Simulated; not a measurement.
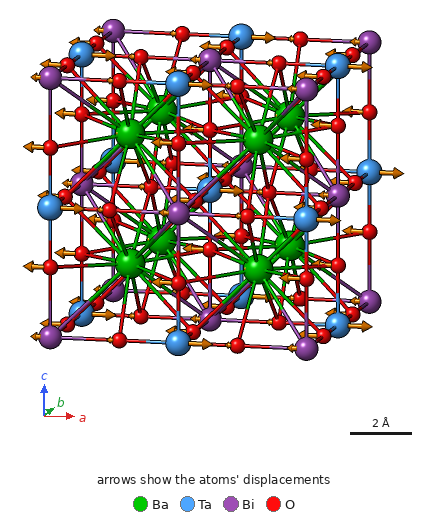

One vibrational mode of crystalline Ba2TaBiO6 at the zone centre. Displacements are drawn as orange arrows; their common scale and sign are arbitrary. The picture is a ball-and-stick view of the conventional cell (4 times the calculation's cell), seen slightly off an axis. Lengths and directions refer to the drawn axes.

Level of theory: DFT PBE, scalar-relativistic, plane waves, PAW. Set-up: plane-wave cutoff 420 eV; k-point mesh 6 × 6 × 6; occupations gaussian; smearing width 0.05 eV; no spin polarisation.

Frequencies are those without the non-analytic (LO–TO) term.

Q: Describe the mode and give its frequency.

A: This is the T₁u mode (triply degenerate; one member of the set is drawn) at 219 cm⁻¹, optical level 6 of 10, counted from below (2 lower levels are imaginary, so the structure is unstable), infrared-active by symmetry. All motion is along a; the kinetic energy is shared as Ta 66 %, O 19 %, Bi 14 %, Ba 1 %.

The PBE phonon run behind this took 1.9 min on 2 threads of Arm Neoverse V1, with a peak memory of 0.77 GiB. Command: `dft run input.yaml --threads 2 --pin off --max-ram 5120MiB --backend cpu --events-out ev --progress --plain --runs-dir out`. The host was shared, so the time is rough. The program was a development build.
